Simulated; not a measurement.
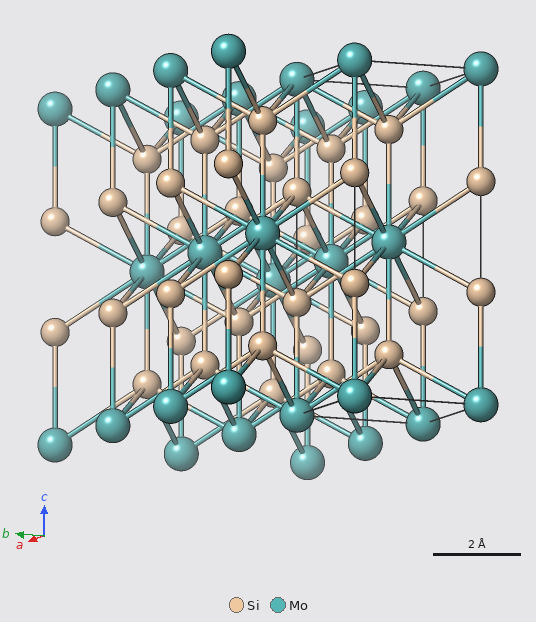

Figure 1. The structure as given in the input (ball-and-stick view of the cell 2 times as large as that of the calculation, set on its symmetry axes, repeated 3 × 2 × 1, seen at an oblique angle).

## MoSi2: band-structure calculation

The run: band-structure calculation of MoSi2 (I4/mmm, 3 atoms in the cell). Method and program: DFT PBEsol, scalar-relativistic, plane waves, PAW, no spin polarisation.

The structure derives from an entry of the Crystallography Open Database. Figures and captions count atoms from 1; the log counts them from 0 in places.

**Output**
```
scf.n_extra_bands = 7 over 11 filled bands (N_el = 22.0): the run solves 18 bands
Engine: dft, x86_64-unknown-linux-gnu
Pseudopotentials: kind: paw
Pseudopotential: Si, paw, valence charge 4, recommended cutoff 420 eV (normal), Si.paw
Pseudopotential: Mo, paw, valence charge 14, recommended cutoff 420 eV (normal), Mo.paw
Functional definition: PBEsol
  exchange = pbesol_x
  correlation = pbesol_c
Crystal: 3 atoms, lattice volume = 40.735 Å³
Basis set: ecut = 420 eV, 793 PW (Γ), exchange–correlation on 64×64×64 points (8 copies of the dense FFT grid, shifted against one another)
Bands: 18, of which v1, the nominal top of the filled ones, is band 11 counted from 1 (10 counted from 0)
Symmetry: 16 space group operations
Space group: I4/mmm (ITA 139), of the structure as read, at distance tolerance 3.4e-5 Å
k-points: 480 of 5832
Non-local potential: Si, projectors of the file, l = 0: 2, l = 1: 2, l = 2: 2
Non-local potential: Mo, projectors of the file, l = 0: 3, l = 1: 2, l = 2: 2, l = 3: 1
PAW form: soft (Blöchl's): semilocal exchange-correlation on the pseudo side does not see the compensation charge
PAW frozen core: Si, regenerated for the run's functional, and the local potential with it (the file was generated under x = pbe(κ = 0.804, μ = 0.2195149727645171), c = pbe(β = 0.06672455060314922))
PAW frozen core: Mo, regenerated for the run's functional, and the local potential with it (the file was generated under x = pbe(κ = 0.804, μ = 0.2195149727645171), c = pbe(β = 0.06672455060314922))
PAW one-centre angular grid: Si, 110 points (default); XC on 64 Gauss nodes
PAW one-centre angular grid: Mo, 590 points (default); XC on 64 Gauss nodes
Initial density: superposition of atomic densities (neutral atoms: chi_scale 0, normalization atom), corrected by the library's trained network
Initial wavefunctions: pseudopotential atomic-orbital guess
Functional: x = pbesol(κ = 0.804, μ = 0.12345679012345678), c = pbesol(β = 0.046)
SCF iter   1: F=—  HF=-6142.254516 eV  |F-HF|=—  |Δ(HF+E_count)|=         —  Δρ=5.16e-3  dr2=7.42e-3  ethr=1.77e-3  ⟨swp⟩=5.2  Hψ=47594  notcnv=0  defer=4
preconditioner: auto → Kerker (q_TF=auto, 2.462 Å⁻¹)  [metal: Δε(μ)=0.091 eV  Ē_g=9.333 eV  σ=0.100 eV  W_gap=0.43  n_scr=10 (ndim 8)  ℏωp=21.8 eV  f_vac=0.000  D(μ)=0.22/eV (n_scr^D=0)]
SCF iter   2: F=—  HF=-6142.253206 eV  |F-HF|=—  |Δ(HF+E_count)|=   1.31e-3  Δρ=2.74e-3  dr2=2.40e-3  ethr=3.37e-5  ⟨swp⟩=1.0  Hψ=12521  notcnv=0  defer=4
SCF iter   3: F=—  HF=-6142.252682 eV  |F-HF|=—  |Δ(HF+E_count)|=   5.24e-4  Δρ=2.60e-4  dr2=3.21e-5  ethr=1.09e-5  ⟨swp⟩=2.5  Hψ=12295  notcnv=0  defer=4
SCF iter   4: F=—  HF=-6142.252670 eV  |F-HF|=—  |Δ(HF+E_count)|=   1.18e-5  Δρ=4.84e-5  dr2=1.44e-6  ethr=1.46e-7  ⟨swp⟩=2.4  Hψ=11945  notcnv=0  defer=4
iter 5 did not close the SCF: its close was put off for the readings that it lacked (scf_convergence_deferred on its scf_iter line)
SCF iter   5: F=-6142.252670 eV  HF=-6142.252670 eV  |F-HF|=1.79e-8  |Δ(HF+E_count)|=   3.86e-7  Δρ=1.14e-5  dr2=4.39e-8  ethr=6.56e-9  ⟨swp⟩=2.4  Hψ=11520  notcnv=0  defer=4
SCF iter   6: F=-6142.252670 eV  HF=-6142.252670 eV  |F-HF|=1.53e-9  |Δ(HF+E_count)|=   7.63e-9  Δρ=2.04e-6  dr2=2.37e-9  ethr=1.99e-10  ⟨swp⟩=8.2  Hψ=52516  notcnv=0
SCF 1 converged in 6 iterations: F = -6142.252670 eV  dr2 = 2.37e-9
  greatest PAW one-centre occupation: 0.999 electrons in one spin orbital (limit 2), on the Mo atom at site 2 (counted from 0), in its partial waves of l = 0
NSCF: frozen V_eff on 130 k-points
NSCF: frozen V_eff on 1470 k-points
SCF converged after 6 iterations
Free energy (F): -6142.252670 eV
Harris-Foulkes:  -6142.252670 eV  (|F-HF|=1.53e-9)
Internal energy: -6142.251491 eV  (E = F + TS)
E sigma→0 (E₀):  -6142.252080 eV
Entropy (-TS):   -0.001179 eV (-0.393 meV/atom)
Fermi energy:    15.646149 eV
--- Per-component energies (eV) ---
  E_band       = -52.670154
  E_kinetic    = 530.029884
  E_local      = -1160.056949  (includes V_loc(G=0)·N_el)
  E_nonlocal   = 194.514589
  E_hartree    = 430.442506
  E_xc         = -296.181622
  E_vxc        = -328.004579  (∫ρ·V_xc dr)
  E_paw        = -4141.572657  (= ΣΔE_a)
  E_vpaw       = -150.039543  (= ΣTr[D̂ρ^β])
  E_aug_tail   = 0.000037  (compensation charges beyond the density's cutoff)
  E_ewald      = -1699.699699
  E_core_change = 0.272421  (= ΣΔE_core)
  E_smearing   = -0.001179  (= −TS)
  E_closure    = 0.000000  (closes the sum)
  Σ components = -6142.252670   (vs F -6142.252670, Δ=0.00e0)
--- Forces (eV/Å), atoms counted from 1 ---
  atom   1  Si     0.00000000    -0.00000000     0.04785923
  atom   2  Si     0.00000000    -0.00000000    -0.04785923
  atom   3  Mo    -0.00000000     0.00000000     0.00000000
  max |Σ_I F_I| component: 1.32e-16 eV/Å
--- Stress (GPa, compression-positive) ---
       -4.884503      -0.000000      -0.000000
       -0.000000      -4.884503       0.000000
        0.000000      -0.000000      -4.892115
  P = ⅓ Tr σ = -4.8870 GPa (-48.870 kbar)
--- Band table (eV; the first three rows and the last of 480) ---
  k-point 0: bands = ["-44.9929", "-19.1630", "-19.0907", "-19.0907", "2.3337", "9.3328", "12.2370", "12.6220", "13.0671", "13.0671", "16.0112", "18.7273", "18.8676", "19.1213", "19.1213", "19.6700", "20.7141", "20.7141"]
  k-point 1: bands = ["-44.9919", "-19.1616", "-19.0980", "-19.0969", "2.4286", "9.4176", "11.8670", "12.6476", "12.8235", "13.4735", "15.6456", "18.4064", "18.9800", "19.0446", "19.1670", "19.9024", "20.9211", "21.1707"]
  k-point 2: bands = ["-44.9889", "-19.1574", "-19.1188", "-19.1150", "2.7090", "9.6548", "11.3431", "12.2333", "12.7276", "14.0409", "14.7718", "17.9445", "18.9081", "19.2748", "19.2991", "20.1505", "21.6793", "22.0537"]
  k-point 479: bands = ["-44.9924", "-19.1859", "-19.0922", "-19.0922", "4.2147", "5.6143", "12.1570", "13.4799", "15.0797", "15.0797", "15.1760", "15.1760", "16.1419", "20.3432", "20.6306", "21.6497", "23.7869", "24.6049"]
--- Löwdin populations: 3 sites ---
  site symbol       q [e]
     0     Si      3.8600
     1     Si      3.8600
     2     Mo     14.0714
  spilling = 0.009477 (of n_electrons = 22.000000)
--- Bader charges: 3 sites ---
  site symbol  charge [e]  shift [e]
     0     Si     -0.0385     0.0022
     1     Si     -0.0384     0.0022
     2     Mo      0.0768     0.0043
  estimated error of the sums over rays = 5.3e-4 e
```

**File bader_charges.tsv**
```
# site	symbol	x_ang	y_ang	z_ang	partial_charge_e	electrons	volume_ang3	relative_density_drop	shared_charge_e	partial_wave_shift_e
# quadrature_error_electrons = 5.3e-4
0	Si	0.0000	0.0000	2.6382	-0.03849	14.03849	12.93	-	-0.03849	0.00217
1	Si	0.0000	0.0000	5.2348	-0.03835	14.03835	12.93	-	-0.03835	0.00217
2	Mo	0.0000	0.0000	0.0000	0.07684	41.92316	14.87	-	0.07684	0.00435
```

**File populations.tsv**
```
# site	symbol	l	j	q
# orbitals = lowdin
# n_electrons = 22.000000
# spilling = 0.009477
0	Si	0_3S	-	1.177812
0	Si	1_3P	-	2.682238
1	Si	0_3S	-	1.177812
1	Si	1_3P	-	2.682238
2	Mo	0_4S	-	1.937176
2	Mo	0_5S	-	0.444109
2	Mo	1_4P	-	5.983596
2	Mo	2_4D	-	5.706528
```

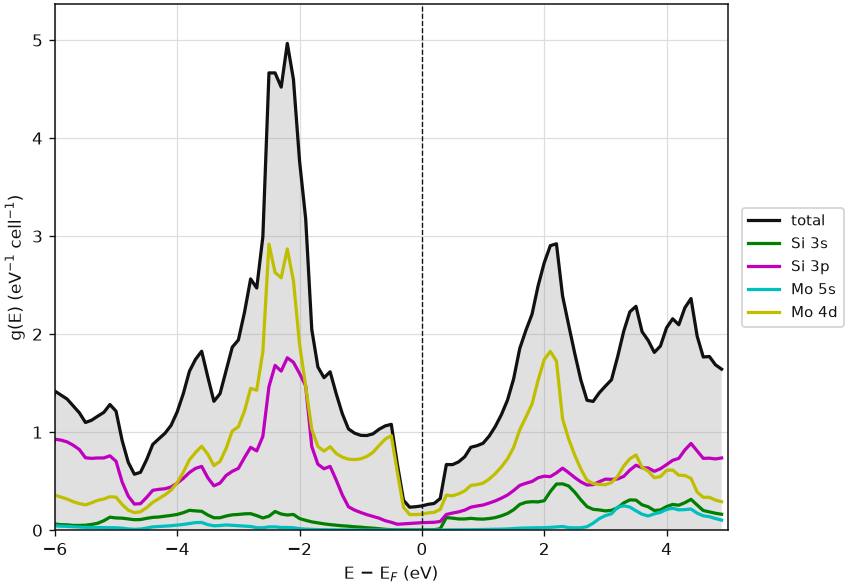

Figure 2. Density of states (projected on Löwdin-orthogonalised atomic shells), with energies from the Fermi level. There are states at the Fermi level: a metal at this level of theory.

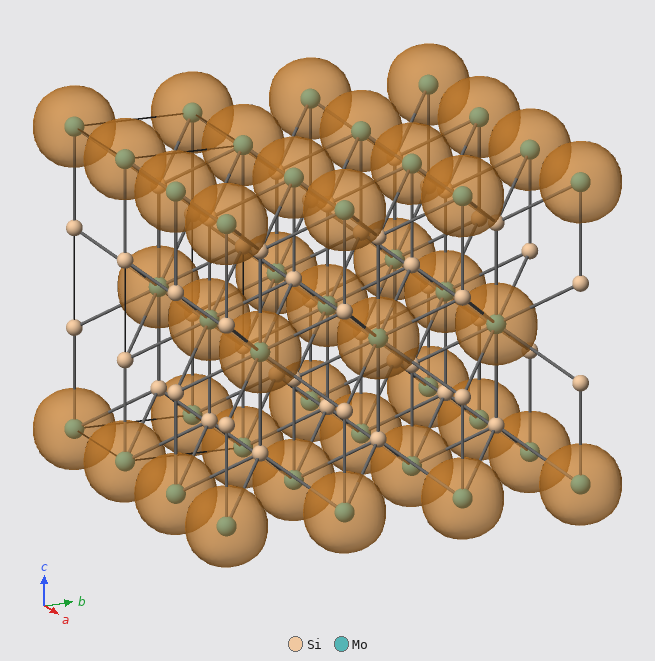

Figure 3. Isosurface of the valence pseudo-density at 0.6 e/Å³ (orange), seen slightly off an axis. Sticks mark near contacts. The outline is the cell set on symmetry axes. At this value the density breaks into separate islands; it holds about 45 % of the electrons treated as valence (semicore included). It is pinched off along the Si–Mo (2.62 Å) contacts. On the grid the lowest density along these lines, outside the cores, is 0.39 e/Å³ (Si–Mo, 2.62 Å). The fields are those of the smooth PAW valence density.

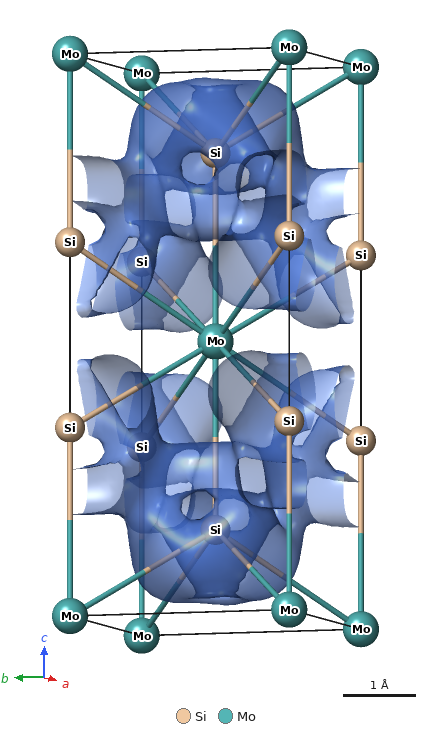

Figure 4. Isosurface of the ELF at 0.55 (blue), seen at an oblique angle. Core shells and regions of very low density are left out. Sticks mark near contacts. The outline is the cell set on symmetry axes. Profiles from the grid: Si–Mo (2.62 Å): the ELF is about 0.40 at the midpoint.

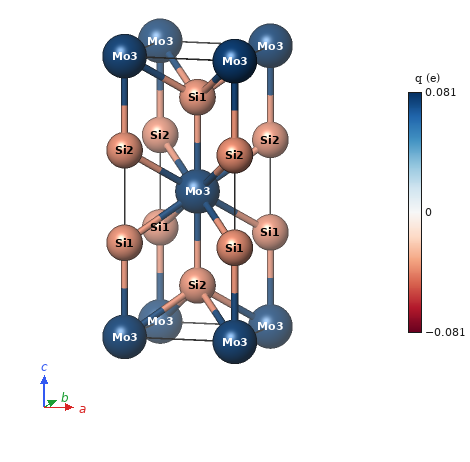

Figure 5. Bader charges, as the colour of each atom (ball-and-stick view of the cell 2 times as large as that of the calculation, set on its symmetry axes, seen slightly off an axis; atoms are numbered from 1 in the order of the input). By element: Si −0.04 and Mo +0.08 e.

This output came from the following input.

**Input file**
```yaml
crystal:
  lattice:
    - [-1.6084236828, 1.6084236828, 3.9365100029]
    - [1.6084236828, -1.6084236828, 3.9365100029]
    - [1.6084236828, 1.6084236828, -3.9365100029]
  atoms:
    - { symbol: Si, position: [0.3350991394, 0.3350991394, 0.0] }
    - { symbol: Si, position: [0.6649008606, 0.6649008606, 0.0] }
    - { symbol: Mo, position: [0.0, 0.0, 0.0] }
basis:
  ecutwfc: 420
kpoints:
  mp_grid: { grid: [18, 18, 18] }
  band_path:
    path:
      - [[0.0, 0.0, 0.0], [0.0, 0.0, 0.5], [0.25, 0.25, 0.25], [0.0, 0.5, 0.0], [0.0, 0.0, 0.0], [0.5, 0.5, -0.5], [0.29173671, 0.70826329, -0.29173671]]
      - [[-0.29173671, 0.29173671, 0.29173671], [0.0, 0.0, 0.0]]
      - [[0.0, 0.0, 0.5], [-0.08347342, 0.08347342, 0.5]]
      - [[0.5, 0.5, -0.08347342], [0.5, 0.5, -0.5]]
    npoints: 14
hamiltonian:
  xc: pbesol
scf:
  occupations: { method: gaussian, width: 0.1 }
  n_extra_bands: 7
output:
  forces: true
  stress: true
  eigenvalues: true
  populations: true
  dos: { projected: true, de: 0.02, nscf_kmesh: { grid: [27, 27, 27] } }
  bader: true
  write_density: true
  write_potential: true
  elf: true
  volumetric_format: npy
```

Launch command:
```bash
dft run input.yaml --threads 1 --pin off --max-ram 2560MiB --backend cpu --events-out ev --progress --plain --runs-dir out
```

**Key numbers**

| quantity | value |
| --- | --- |
| outcome | converged |
| space group (tolerance 0.01 Å) | I4/mmm (139) |
| electrons treated | 22 |
| free energy | −6142.2527 eV |
| Fermi energy | 15.646 eV |
| gap on the k-point mesh | none (metallic) |
| pressure | −4.89 GPa |
| largest force (length of the vector) | 0.048 eV/Å |
| hardware | 1 thread of Intel Xeon (Sapphire Rapids), 64 GiB of memory available, shared host |
| wall time | 67 s |
| peak memory | 0.9 GiB |
